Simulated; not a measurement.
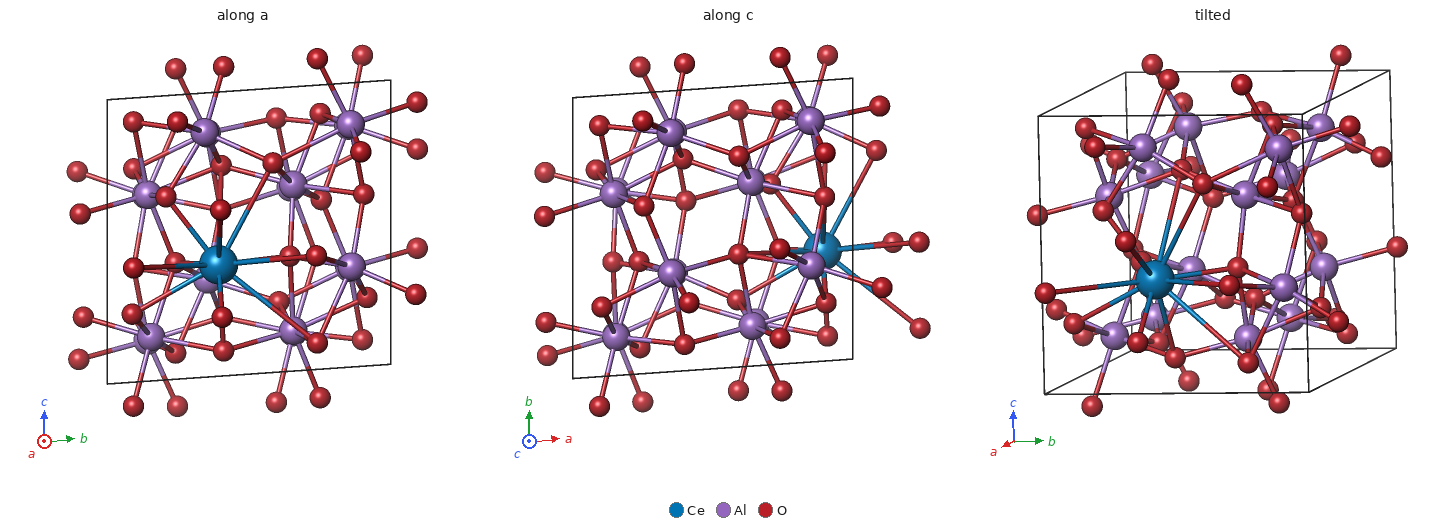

This ball-and-stick model is shown along the a axis, along the c axis and slightly off an axis. The edges of the simulation cell are marked. Some atoms of the next cells are drawn as well. Cell: a = 7.069 Å, b = 7.069 Å, c = 7.069 Å, α = 85.73°, β = 85.73°, γ = 85.73°.

- The material is CeAl$_{15}$O$_{24}$.
- Its lattice is rhombohedral (trigonal R), its space group R3 (No. 146).
- In the cell are 1 Ce, 15 Al, 24 O, which makes 1 formula unit.
- The Al atoms are each bonded to six O in a distorted octahedral arrangement at about 1.8 to 2.2 Å.
- The bonds build a three-dimensional framework.

The cell started as a structure listed in the Materials Project, repeated into a supercell with a point defect put in. The atoms were relaxed in a fixed cell with the program, DFT PBE+U, scalar-relativistic, plane waves, PAW.

The PBE+U relaxation behind this (40 atoms in its input) took 75 s on 8 threads of Arm Neoverse V1, with a peak memory of 1.3 GiB. The host was shared, and the program was a development build.
